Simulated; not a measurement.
# NbC (Niobocarbide): properties at the relaxed cell

The task, for NbC (Niobocarbide): compute bands, density of states and charges and measure the bulk modulus from energies at several volumes.

Computed with an electronic-structure code (DFT r2SCAN, scalar-relativistic, plane waves, PAW, unless a step's input says otherwise).

1 further run of the same task is left out (set aside as unsound or not needed).

## 1. The structure to begin with

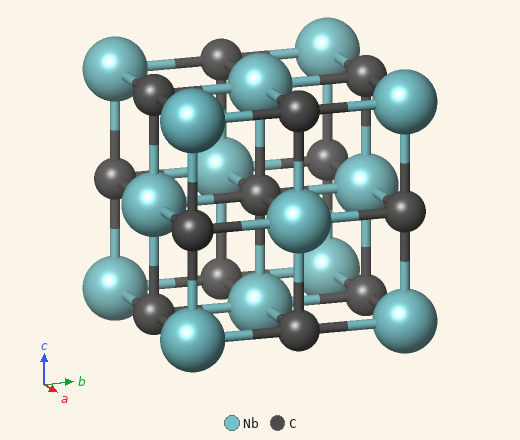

The starting structure, seen slightly off an axis (niobium teal, carbon dark grey). Atoms on the faces are drawn again on the opposite ones. The cell drawn here is the conventional one.

Coordinates:

```cif
data_structure
_symmetry_space_group_name_H-M 'P 1'
_symmetry_Int_Tables_number 1
_cell_length_a 3.1691
_cell_length_b 3.1691
_cell_length_c 3.1691
_cell_angle_alpha 60.000
_cell_angle_beta 60.000
_cell_angle_gamma 60.000
_cell_volume 22.51
loop_
_atom_site_label
_atom_site_type_symbol
_atom_site_fract_x
_atom_site_fract_y
_atom_site_fract_z
_atom_site_occupancy
Nb1 Nb 0.00000 0.00000 0.00000 1
C1 C 0.50000 0.50000 0.50000 1
```

It is the result of an earlier relaxation at this level (volume 11.25 Å³/atom; gap on the mesh: none (metal)).

## 2. Bands, states and charges

File input.yaml:

```yaml
crystal:
  lattice:
    - [0.0, 2.2409128957, 2.2409128957]
    - [2.2409128957, 0.0, 2.2409128957]
    - [2.2409128957, 2.2409128957, 0.0]
  atoms:
    - { symbol: Nb, position: [0.0, 0.0, 0.0] }
    - { symbol: C, position: [0.5, 0.5, 0.5] }
basis:
  ecutwfc: 500
kpoints:
  mp_grid: { grid: [16, 16, 16] }
  band_path:
    path:
      - [[0.0, 0.0, 0.0], [0.5, 0.0, 0.5], [0.625, 0.25, 0.625]]
      - [[0.375, 0.375, 0.75], [0.0, 0.0, 0.0], [0.5, 0.5, 0.5], [0.5, 0.25, 0.75], [0.5, 0.0, 0.5]]
    npoints: 14
hamiltonian:
  xc: r2scan
scf:
  occupations: { method: gaussian, width: 0.1 }
  n_extra_bands: 6
output:
  forces: true
  stress: true
  eigenvalues: true
  populations: true
  dos: { projected: true, de: 0.02, nscf_kmesh: { grid: [24, 24, 24] } }
  bader: true
  write_density: true
  write_potential: true
  elf: true
  volumetric_format: npy
```

Run with:

```
$ dft run input.yaml --threads 1 --pin off --max-ram 2560MiB --backend cpu --events-out ev --progress --plain --runs-dir out
```

Log:

```text
Warning: RAYON_NUM_THREADS=1 ignored (pool sized by the plan → 1); use --threads N
scf.n_extra_bands = 6 over 9 filled bands (N_el = 17.0): the run solves 15 bands
Engine: dft, x86_64-unknown-linux-gnu
Pseudopotentials: kind: paw
Pseudopotential: Nb, paw, valence charge 13, recommended cutoff 500 eV (meta_gga), Nb.paw
Pseudopotential: C, paw, valence charge 4, recommended cutoff 500 eV (meta_gga), C.paw
Functional definition: r2SCAN
  parameter k0 = 0.174
  parameter k1 = 0.065
  parameter a1 = 4.9479
  exchange = r2scan_x(k0 = k0, k1 = k1, a1 = a1)
  correlation = r2scan_c
Crystal: 2 atoms, lattice volume = 22.506 Å³
Basis set: ecut = 500 eV, 537 PW (Γ), exchange–correlation on 96×96×96 points (64 copies of the dense FFT grid, shifted against one another)
Bands: 15, of which v1, the nominal top of the filled ones, is band 9 counted from 1 (8 counted from 0)
Symmetry: 48 space group operations
Space group: Fm-3m (ITA 225), of the structure as read, at distance tolerance 2.8e-5 Å
k-points: 145 of 4096
Non-local potential: Nb, projectors of the file, l = 0: 3, l = 1: 2, l = 2: 2, l = 3: 1
Non-local potential: C, projectors of the file, l = 0: 2, l = 1: 2, l = 2: 1
PAW form: soft (Blöchl's): semilocal exchange-correlation on the pseudo side does not see the compensation charge
PAW frozen core: Nb, regenerated for the run's functional (the file was generated under x = pbe(κ = 0.804, μ = 0.2195149727645171), c = pbe(β = 0.06672455060314922))
PAW frozen core: C, regenerated for the run's functional (the file was generated under x = pbe(κ = 0.804, μ = 0.2195149727645171), c = pbe(β = 0.06672455060314922))
PAW one-centre angular grid: Nb, 590 points (default); XC on 160 Gauss nodes
PAW one-centre angular grid: C, 302 points (default); XC on 239 of its mesh's 2573 points in the sphere
Initial density: superposition of atomic densities (neutral atoms: chi_scale 0, normalization atom), corrected by the library's trained network
Initial wavefunctions: pseudopotential atomic-orbital guess
Functional: x = r2scan, c = r2scan; τ floored in thin density (d = 2e-4 eV/Å³)
SCF iter   1: F=—  HF=-4816.568159 eV  |F-HF|=—  |Δ(HF+E_count)|=         —  Δρ=1.49e-2  dr2=6.51e-2  dr2_τ=1.55e-1  ethr=1.77e-3  ⟨swp⟩=5.0  Hψ=12393  notcnv=0
preconditioner: auto → none  [metal: Δε(μ)=0.009 eV  Ē_g=12.412 eV  σ=0.100 eV  W_gap=0.05  n_scr=8 (ndim 8)  ℏωp=23.5 eV  f_vac=0.000  D(μ)=0.59/eV (n_scr^D=0)  sad-step TF]
SCF iter   2: F=—  HF=-4816.573110 eV  |F-HF|=—  |Δ(HF+E_count)|=   4.95e-3  Δρ=6.18e-3  dr2=5.87e-3  dr2_τ=1.75e-3  ethr=3.83e-4  ⟨swp⟩=2.0  Hψ=3937  notcnv=0  defer=233
SCF iter   3: F=—  HF=-4816.573771 eV  |F-HF|=—  |Δ(HF+E_count)|=   6.62e-4  Δρ=1.87e-3  dr2=3.45e-4  dr2_τ=3.06e-5  ethr=3.45e-5  ⟨swp⟩=2.3  Hψ=2544  notcnv=0  defer=233
SCF iter   4: F=—  HF=-4816.574052 eV  |F-HF|=—  |Δ(HF+E_count)|=   2.80e-4  Δρ=2.56e-4  dr2=7.18e-6  dr2_τ=2.14e-6  ethr=2.03e-6  ⟨swp⟩=2.1  Hψ=2501  notcnv=0  defer=233
SCF iter   5: F=—  HF=-4816.574060 eV  |F-HF|=—  |Δ(HF+E_count)|=   7.92e-6  Δρ=5.41e-5  dr2=3.43e-7  dr2_τ=9.48e-9  ethr=4.22e-8  ⟨swp⟩=2.3  Hψ=2876  notcnv=0  defer=233
SCF iter   6: F=-4816.574061 eV  HF=-4816.574061 eV  |F-HF|=2.26e-8  |Δ(HF+E_count)|=   1.43e-6  Δρ=2.12e-5  dr2=4.36e-8  dr2_τ=4.93e-9  ethr=5.88e-10  ⟨swp⟩=12.6  Hψ=15485  notcnv=0
SCF 1 converged in 6 iterations: F = -4816.574061 eV  dr2 = 4.36e-8
NSCF: frozen V_eff on 86 k-points
NSCF: frozen V_eff on 413 k-points
SCF converged after 6 iterations
Free energy (F): -4816.574061 eV
Harris-Foulkes:  -4816.574061 eV  (|F-HF|=2.26e-8)
Internal energy: -4816.570476 eV  (E = F + TS)
E sigma→0 (E₀):  -4816.572268 eV
Entropy (-TS):   -0.003585 eV (-1.793 meV/atom)
Fermi energy:    18.724095 eV
--- Per-component energies (eV) ---
  E_band       = -48.340399
  E_kinetic    = 483.382160
  E_local      = -703.485578  (includes V_loc(G=0)·N_el)
  E_nonlocal   = 143.003632
  E_hartree    = 213.580656
  E_xc         = -218.521753
  E_vxc        = -303.543326  (∫ρ·V_xc dr)
  E_paw        = -3189.661143  (= ΣΔE_a)
  E_vpaw       = -112.850834  (= ΣTr[D̂ρ^β])
  E_aug_tail   = 0.000009  (compensation charges beyond the density's cutoff)
  E_vtau       = 17.991034  (kinetic-family band-sum trace: ∫τ·v_τ [+ j·A + Jᵃ·Aᵃ] dr)
  E_ewald      = -1544.651253
  E_core_change = -0.217204  (= ΣΔE_core)
  E_smearing   = -0.003585  (= −TS)
  E_closure    = 0.000000  (closes the sum)
  Σ components = -4816.574061   (vs F -4816.574061, Δ=0.00e0)
--- Forces (eV/Å), atoms counted from 1 ---
  atom   1  Nb    -0.00000000     0.00000000     0.00000000
  atom   2  C      0.00000000    -0.00000000     0.00000000
  max |Σ_I F_I| component: 5.39e-30 eV/Å
--- Stress (GPa, compression-positive) ---
       -0.019177       0.000000       0.000000
        0.000000      -0.019177      -0.000000
        0.000000       0.000000      -0.019177
  P = ⅓ Tr σ = -0.0192 GPa (-0.192 kbar)
--- Band table (eV; the first three rows and the last of 145) ---
  k-point 0: bands = ["-38.9727", "-13.9527", "-13.9527", "-13.9527", "4.4696", "17.4323", "17.4323", "17.4323", "18.4050", "18.4050", "18.4050", "19.0674", "19.0674", "26.8260", "29.3694"]
  k-point 1: bands = ["-38.9685", "-13.9877", "-13.9558", "-13.9558", "4.5707", "16.9086", "17.1970", "17.1970", "17.8810", "17.8810", "18.7285", "20.0298", "20.0298", "27.0242", "29.6092"]
  k-point 2: bands = ["-38.9566", "-14.0863", "-13.9647", "-13.9647", "4.8650", "15.9585", "16.3182", "16.3182", "18.0167", "18.0167", "19.1555", "21.3709", "21.3709", "27.5357", "30.2586"]
  k-point 144: bands = ["-38.8245", "-14.4736", "-14.4736", "-14.2625", "6.6043", "13.8297", "14.1546", "14.1546", "20.3332", "20.3332", "22.0654", "24.1047", "24.1863", "32.3325", "32.3325"]
--- Löwdin populations: 2 sites ---
  site symbol       q [e]
     0     Nb     12.2565
     1      C      4.6946
  spilling = 0.002878 (of n_electrons = 17.000000)
--- Bader charges: 2 sites ---
  site symbol  charge [e]  shift [e]
     0     Nb      1.8488     0.0015
     1      C     -1.8488     0.0015
  estimated error of the sums over rays = 7.2e-4 e
```

It took 16 s on 1 thread of Intel Xeon 6975P-C (Granite Rapids), shared host; peak memory 0.48 GiB.

Site by site:

```csv
atom,Löwdin electrons,Bader charge (e),Bader volume (Å³)
Nb1,12.26,+1.85,10.8
C2,4.69,-1.85,11.7
```

From bands.tsv, the levels nearest the Fermi level at the path's corners, in eV from the Fermi level:

| point | band 6 | band 7 | band 8 | band 9 | band 10 | band 11 | band 12 | band 13 |
| --- | --- | --- | --- | --- | --- | --- | --- | --- |
| Γ | -1.29 | -1.29 | -1.29 | -0.32 | -0.32 | -0.32 | 0.34 | 0.34 |
| X | -4.19 | -4.10 | -1.47 | -1.47 | 2.00 | 3.33 | 3.33 | 6.58 |
| U | -5.35 | -4.44 | -3.73 | -0.29 | 2.58 | 3.54 | 5.72 | 5.99 |
| K | -5.35 | -4.44 | -3.73 | -0.29 | 2.58 | 3.54 | 5.72 | 5.99 |
| Γ | -1.29 | -1.29 | -1.29 | -0.32 | -0.32 | -0.32 | 0.34 | 0.34 |
| L | -7.83 | -5.39 | -5.39 | 2.23 | 2.23 | 3.74 | 6.14 | 9.25 |
| W | -4.89 | -4.57 | -4.57 | 1.61 | 1.61 | 3.34 | 5.38 | 5.46 |
| X | -4.19 | -4.10 | -1.47 | -1.47 | 2.00 | 3.33 | 3.33 | 6.58 |

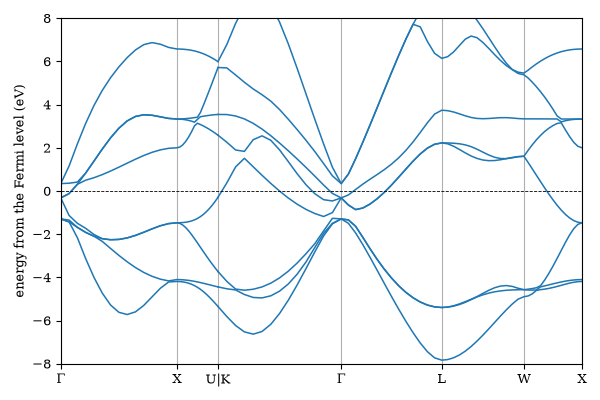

Bands along the path. Deeper bands lie below the window drawn.

States per cell in windows of 1 eV, from dos.tsv and pdos.tsv (zero at the Fermi level):

```csv
from,to,total,Nb 4d,C 2p
-7,-6,0.76,0.31,0.35
-6,-5,1.12,0.47,0.55
-5,-4,2.78,1.34,1.32
-4,-3,0.78,0.40,0.36
-3,-2,0.35,0.15,0.19
-2,-1,0.40,0.21,0.18
-1,0,0.62,0.42,0.17
0,1,0.83,0.63,0.16
1,2,1.27,1.02,0.20
2,3,1.61,1.30,0.24
3,4,1.86,1.32,0.45
4,5,0.55,0.30,0.17
5,6,0.67,0.33,0.18
```

A further 10 or so states lie below the table's range.

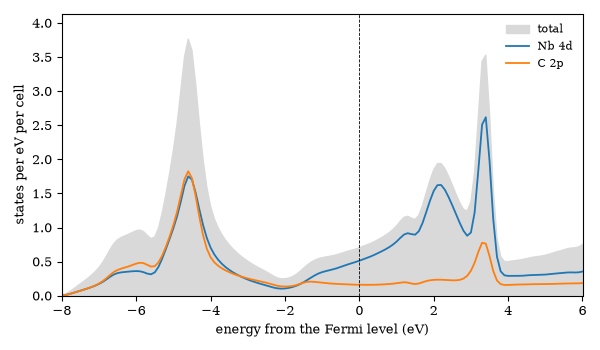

Total and projected density of states, smoothed over about 0.40 eV.

The maps below are laid out on this run's own conventional cell (a, b, c = 4.482, 4.482, 4.482 Å).

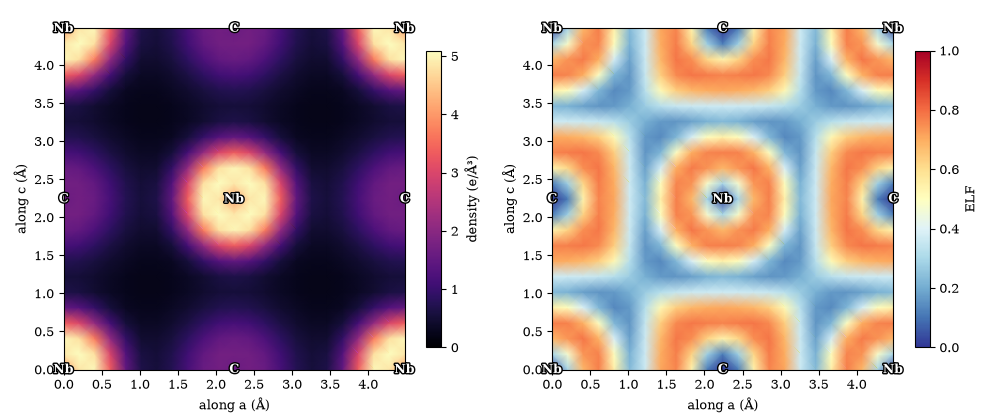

Density (left) and ELF (right) in a lattice plane of the grid's cell (edges 4.48 and 4.48 Å, at 0.000 of the third edge), which holds Nb and C. Only atoms in the plane are labelled. Both are smooth fields of the valence electrons: close to the nuclei they are not physical.

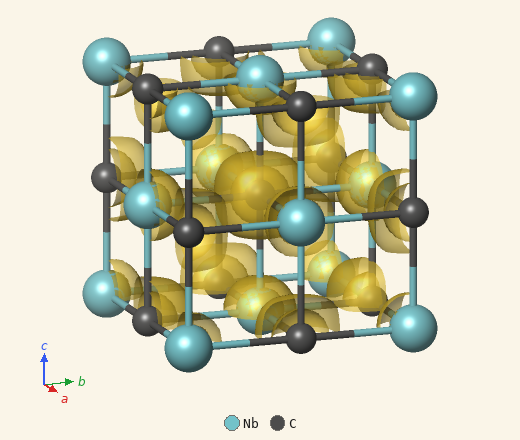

Surface of ELF = 0.73, drawn in one cell.

Outside the cores ELF peaks at 0.79 in the shell around C, 0.7 Å from C.

## 3. Volume × 0.97

File input.yaml:

```yaml
crystal:
  lattice:
    - [0.0, 2.2182758642, 2.2182758642]
    - [2.2182758642, 0.0, 2.2182758642]
    - [2.2182758642, 2.2182758642, 0.0]
  atoms:
    - { symbol: Nb, position: [0.0, 0.0, 0.0] }
    - { symbol: C, position: [0.5, 0.5, 0.5] }
basis:
  ecutwfc: 500
kpoints:
  mp_grid: { grid: [16, 16, 16] }
hamiltonian:
  xc: r2scan
scf:
  occupations: { method: gaussian, width: 0.1 }
output:
  forces: true
  stress: true
  eigenvalues: true
```

Run with:

```
$ dft run input.yaml --threads 1 --pin off --max-ram 2560MiB --backend cpu --events-out ev --progress --plain --runs-dir out
```

Log:

```text
Warning: RAYON_NUM_THREADS=1 ignored (pool sized by the plan → 1); use --threads N
[... 10 set-up lines as earlier in the session ...]
Crystal: 2 atoms, lattice volume = 21.831 Å³
Basis set: ecut = 500 eV, 537 PW (Γ), exchange–correlation on 96×96×96 points (64 copies of the dense FFT grid, shifted against one another)
Bands: 13, of which v1, the nominal top of the filled ones, is band 9 counted from 1 (8 counted from 0)
[... 2 set-up lines as earlier in the session ...]
k-points: 145 of 4096
[... 10 set-up lines as earlier in the session ...]
SCF iter   1: F=—  HF=-4816.543964 eV  |F-HF|=—  |Δ(HF+E_count)|=         —  Δρ=1.45e-2  dr2=5.70e-2  dr2_τ=1.66e-1  ethr=1.77e-3  ⟨swp⟩=5.1  Hψ=10473  notcnv=0
preconditioner: auto → none  [metal: Δε(μ)=0.013 eV  Ē_g=10.199 eV  σ=0.100 eV  W_gap=0.07  n_scr=8 (ndim 8)  ℏωp=23.8 eV  f_vac=0.000  D(μ)=0.59/eV (n_scr^D=0)  sad-step TF]
SCF iter   2: F=—  HF=-4816.552520 eV  |F-HF|=—  |Δ(HF+E_count)|=   8.56e-3  Δρ=6.29e-3  dr2=6.09e-3  dr2_τ=1.40e-3  ethr=3.35e-4  ⟨swp⟩=2.3  Hψ=4191  notcnv=0  defer=54
SCF iter   3: F=—  HF=-4816.553157 eV  |F-HF|=—  |Δ(HF+E_count)|=   6.37e-4  Δρ=1.76e-3  dr2=2.72e-4  dr2_τ=2.61e-5  ethr=3.58e-5  ⟨swp⟩=2.4  Hψ=2558  notcnv=0  defer=54
SCF iter   4: F=—  HF=-4816.553407 eV  |F-HF|=—  |Δ(HF+E_count)|=   2.50e-4  Δρ=2.09e-4  dr2=4.24e-6  dr2_τ=1.32e-6  ethr=1.60e-6  ⟨swp⟩=2.0  Hψ=2408  notcnv=0  defer=54
SCF iter   5: F=—  HF=-4816.553416 eV  |F-HF|=—  |Δ(HF+E_count)|=   8.46e-6  Δρ=4.63e-5  dr2=2.63e-7  dr2_τ=9.40e-9  ethr=2.49e-8  ⟨swp⟩=2.6  Hψ=3044  notcnv=0  defer=54
SCF iter   6: F=-4816.553417 eV  HF=-4816.553417 eV  |F-HF|=1.74e-8  |Δ(HF+E_count)|=   9.18e-7  Δρ=1.96e-5  dr2=5.43e-8  dr2_τ=1.38e-9  ethr=5.88e-10  ⟨swp⟩=7.2  Hψ=9501  notcnv=0
SCF 1 converged in 6 iterations: F = -4816.553417 eV  dr2 = 5.43e-8
SCF converged after 6 iterations
Free energy (F): -4816.553417 eV
Harris-Foulkes:  -4816.553417 eV  (|F-HF|=1.74e-8)
Internal energy: -4816.549936 eV  (E = F + TS)
E sigma→0 (E₀):  -4816.551676 eV
Entropy (-TS):   -0.003481 eV (-1.741 meV/atom)
Fermi energy:    19.364555 eV
--- Per-component energies (eV) ---
  E_band       = -37.969266
  E_kinetic    = 485.998994
  E_local      = -684.526985  (includes V_loc(G=0)·N_el)
  E_nonlocal   = 143.213307
  E_hartree    = 208.568242
  E_xc         = -219.333479
  E_vxc        = -304.757652  (∫ρ·V_xc dr)
  E_paw        = -3189.838728  (= ΣΔE_a)
  E_vpaw       = -113.097470  (= ΣTr[D̂ρ^β])
  E_aug_tail   = 0.000008  (compensation charges beyond the density's cutoff)
  E_vtau       = 18.062850  (kinetic-family band-sum trace: ∫τ·v_τ [+ j·A + Jᵃ·Aᵃ] dr)
  E_ewald      = -1560.414089
  E_core_change = -0.217204  (= ΣΔE_core)
  E_smearing   = -0.003481  (= −TS)
  E_closure    = 0.000000  (closes the sum)
  Σ components = -4816.553417   (vs F -4816.553417, Δ=0.00e0)
--- Forces (eV/Å), atoms counted from 1 ---
  atom   1  Nb    -0.00000000     0.00000000     0.00000000
  atom   2  C      0.00000000    -0.00000000    -0.00000000
  max |Σ_I F_I| component: 3.62e-30 eV/Å
--- Stress (GPa, compression-positive) ---
       10.078750      -0.000000       0.000000
       -0.000000      10.078750       0.000000
        0.000000      -0.000000      10.078750
  P = ⅓ Tr σ = 10.0787 GPa (100.787 kbar)
--- Band table (eV; the first three rows and the last of 145) ---
  k-point 0: bands = ["-38.2755", "-13.2312", "-13.2312", "-13.2312", "4.9485", "18.0199", "18.0199", "18.0199", "19.0199", "19.0199", "19.0199", "19.7370", "19.7370"]
  k-point 1: bands = ["-38.2707", "-13.2704", "-13.2346", "-13.2346", "5.0546", "17.4832", "17.7812", "17.7812", "18.4883", "18.4883", "19.3567", "20.7189", "20.7189"]
  k-point 2: bands = ["-38.2570", "-13.3810", "-13.2443", "-13.2443", "5.3629", "16.5145", "16.8797", "16.8797", "18.6286", "18.6286", "19.8019", "22.1031", "22.1031"]
  k-point 144: bands = ["-38.1052", "-13.8120", "-13.8120", "-13.5769", "7.1049", "14.3407", "14.7193", "14.7193", "21.0356", "21.0356", "22.8773", "24.9907", "25.1384"]
```

Wall time 3 s (1 thread of Intel Xeon 6975P-C (Granite Rapids), shared host); peak memory 0.47 GiB.

## 4. The cell scaled to 1.03 of its volume

Changes to input.yaml since step 3:

```diff
@@ -2,5 +2,5 @@
   lattice:
-    - [0.0, 2.2182758642, 2.2182758642]
-    - [2.2182758642, 0.0, 2.2182758642]
-    - [2.2182758642, 2.2182758642, 0.0]
+    - [0.0, 2.2631015951, 2.2631015951]
+    - [2.2631015951, 0.0, 2.2631015951]
+    - [2.2631015951, 2.2631015951, 0.0]
   atoms:
```

Run with:

```
$ dft run input.yaml --threads 1 --pin off --max-ram 2560MiB --backend cpu --events-out ev --progress --plain --runs-dir out
```

Log:

```text
Warning: RAYON_NUM_THREADS=1 ignored (pool sized by the plan → 1); use --threads N
[... 10 set-up lines as earlier in the session ...]
Crystal: 2 atoms, lattice volume = 23.182 Å³
Basis set: ecut = 500 eV, 609 PW (Γ), exchange–correlation on 96×96×96 points (64 copies of the dense FFT grid, shifted against one another)
Bands: 13, of which v1, the nominal top of the filled ones, is band 9 counted from 1 (8 counted from 0)
[... 1 set-up line as earlier in the session ...]
Space group: Fm-3m (ITA 225), of the structure as read, at distance tolerance 2.9e-5 Å
k-points: 145 of 4096
[... 10 set-up lines as earlier in the session ...]
SCF iter   1: F=—  HF=-4816.552341 eV  |F-HF|=—  |Δ(HF+E_count)|=         —  Δρ=1.54e-2  dr2=7.33e-2  dr2_τ=1.46e-1  ethr=1.77e-3  ⟨swp⟩=5.1  Hψ=10319  notcnv=0
preconditioner: auto → none  [metal: Δε(μ)=0.006 eV  Ē_g=9.680 eV  σ=0.100 eV  W_gap=0.03  n_scr=8 (ndim 8)  ℏωp=23.1 eV  f_vac=0.000  D(μ)=0.60/eV (n_scr^D=0)  sad-step TF]
SCF iter   2: F=—  HF=-4816.554242 eV  |F-HF|=—  |Δ(HF+E_count)|=   1.90e-3  Δρ=6.03e-3  dr2=5.52e-3  dr2_τ=2.14e-3  ethr=4.31e-4  ⟨swp⟩=2.0  Hψ=3656  notcnv=0  defer=51
SCF iter   3: F=—  HF=-4816.554974 eV  |F-HF|=—  |Δ(HF+E_count)|=   7.32e-4  Δρ=2.00e-3  dr2=4.29e-4  dr2_τ=3.57e-5  ethr=3.25e-5  ⟨swp⟩=2.4  Hψ=2397  notcnv=0  defer=51
SCF iter   4: F=—  HF=-4816.555289 eV  |F-HF|=—  |Δ(HF+E_count)|=   3.15e-4  Δρ=2.99e-4  dr2=1.22e-5  dr2_τ=2.98e-6  ethr=2.52e-6  ⟨swp⟩=2.0  Hψ=2426  notcnv=0  defer=51
SCF iter   5: F=—  HF=-4816.555295 eV  |F-HF|=—  |Δ(HF+E_count)|=   6.75e-6  Δρ=6.02e-5  dr2=4.26e-7  dr2_τ=2.66e-8  ethr=7.19e-8  ⟨swp⟩=2.1  Hψ=2550  notcnv=0  defer=51
SCF iter   6: F=-4816.555297 eV  HF=-4816.555297 eV  |F-HF|=2.72e-9  |Δ(HF+E_count)|=   1.73e-6  Δρ=2.29e-5  dr2=5.48e-8  dr2_τ=1.41e-8  ethr=5.88e-10  ⟨swp⟩=7.3  Hψ=9579  notcnv=0
SCF 1 converged in 6 iterations: F = -4816.555297 eV  dr2 = 5.48e-8
SCF converged after 6 iterations
Free energy (F): -4816.555297 eV
Harris-Foulkes:  -4816.555297 eV  (|F-HF|=2.72e-9)
Internal energy: -4816.551610 eV  (E = F + TS)
E sigma→0 (E₀):  -4816.553453 eV
Entropy (-TS):   -0.003687 eV (-1.844 meV/atom)
Fermi energy:    18.116549 eV
--- Per-component energies (eV) ---
  E_band       = -58.167695
  E_kinetic    = 480.951836
  E_local      = -721.859350  (includes V_loc(G=0)·N_el)
  E_nonlocal   = 142.831006
  E_hartree    = 218.503299
  E_xc         = -217.752037
  E_vxc        = -302.395273  (∫ρ·V_xc dr)
  E_paw        = -3189.502530  (= ΣΔE_a)
  E_vpaw       = -112.630142  (= ΣTr[D̂ρ^β])
  E_aug_tail   = 0.000009  (compensation charges beyond the density's cutoff)
  E_vtau       = 17.925316  (kinetic-family band-sum trace: ∫τ·v_τ [+ j·A + Jᵃ·Aᵃ] dr)
  E_ewald      = -1529.506638
  E_core_change = -0.217204  (= ΣΔE_core)
  E_smearing   = -0.003687  (= −TS)
  E_closure    = 0.000000  (closes the sum)
  Σ components = -4816.555297   (vs F -4816.555297, Δ=0.00e0)
--- Forces (eV/Å), atoms counted from 1 ---
  atom   1  Nb    -0.00000000     0.00000000    -0.00000000
  atom   2  C      0.00000000    -0.00000000     0.00000000
  max |Σ_I F_I| component: 3.29e-30 eV/Å
--- Stress (GPa, compression-positive) ---
       -8.663573       0.000000      -0.000000
        0.000000      -8.663573      -0.000000
       -0.000000       0.000000      -8.663573
  P = ⅓ Tr σ = -8.6636 GPa (-86.636 kbar)
--- Band table (eV; the first three rows and the last of 145) ---
  k-point 0: bands = ["-39.6362", "-14.6368", "-14.6368", "-14.6368", "4.0222", "16.8736", "16.8736", "16.8736", "17.8221", "17.8221", "17.8221", "18.4324", "18.4324"]
  k-point 1: bands = ["-39.6325", "-14.6680", "-14.6396", "-14.6396", "4.1188", "16.3631", "16.6424", "16.6424", "17.3042", "17.3042", "18.1322", "19.3767", "19.3767"]
  k-point 2: bands = ["-39.6221", "-14.7560", "-14.6477", "-14.6477", "4.4004", "15.4313", "15.7854", "15.7854", "17.4352", "17.4352", "18.5411", "20.6771", "20.6771"]
  k-point 144: bands = ["-39.5068", "-15.1049", "-15.1049", "-14.9150", "6.1317", "13.3460", "13.6242", "13.6242", "19.6671", "19.6671", "21.2974", "23.2678", "23.2881"]
```

Wall time 3.2 s (1 thread of Intel Xeon 6975P-C (Granite Rapids), shared host); peak memory 0.47 GiB.

(Continued in part 2 of 2.)
